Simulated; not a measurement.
Convergence test: the smearing width is varied and all else is held.
The run: CoO (R-3m, 2 atoms in the cell), by the program, DFT PBEsol, scalar-relativistic, plane waves, PAW; cutoff 420 eV, 18×18×18 k-mesh, collinear spins, cold smearing.
ΔE is the free energy less its value at the smallest setting, 0.01 eV.
Dashed lines or grey bands mark the tolerance: 1 meV/atom, 0.03 μB per cell and 0.1 GPa.
On logarithmic panels, open markers lie below the reference value and filled ones above.
Values: 0.5 eV, 0.3 eV, 0.2 eV, 0.05 eV and 0.01 eV.

How do the results converge (to 1 meV/atom, 0.03 μB per cell and 0.1 GPa)?

The free energy is within 1 meV/atom of the smallest setting's value from 0.05 eV down. It is off by 17 meV/atom at 0.5 eV, 5.2 meV/atom at 0.3 eV and 1.2 meV/atom at 0.2 eV. The absolute moment ∫|m| is within 0.03 μB per cell of the smallest setting's value from 0.05 eV down. It is 2.91 μB per cell at 0.5 eV, 2.94 μB per cell at 0.3 eV, 2.97 μB per cell at 0.2 eV and 3.00 μB per cell at 0.01 eV. The pressure is within 0.1 GPa of the smallest setting's value from 0.05 eV down. It is −9.32 GPa at 0.5 eV, −9.17 GPa at 0.3 eV, −9.08 GPa at 0.2 eV and −8.87 GPa at 0.01 eV.

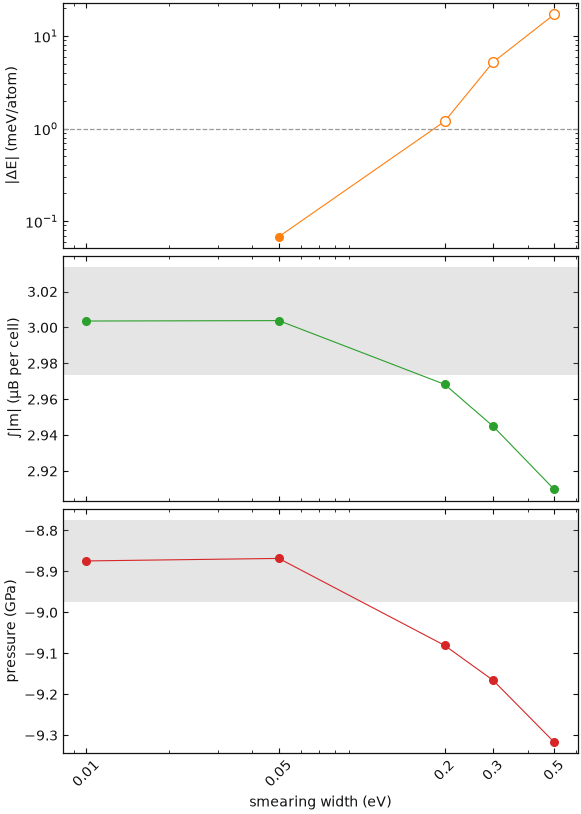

Timing: 5 timed runs behind this (PBEsol single point; inputs of 2 atoms) took 22 to 26 s of wall time each (median 24 s), on one thread of Intel Xeon 6975P-C (Granite Rapids). Launch command: `dft run input.yaml --threads 1 --pin off --max-ram 2560MiB --backend cpu --events-out ev --progress --plain --runs-dir out`. The hosts were shared, and the program was a development build.
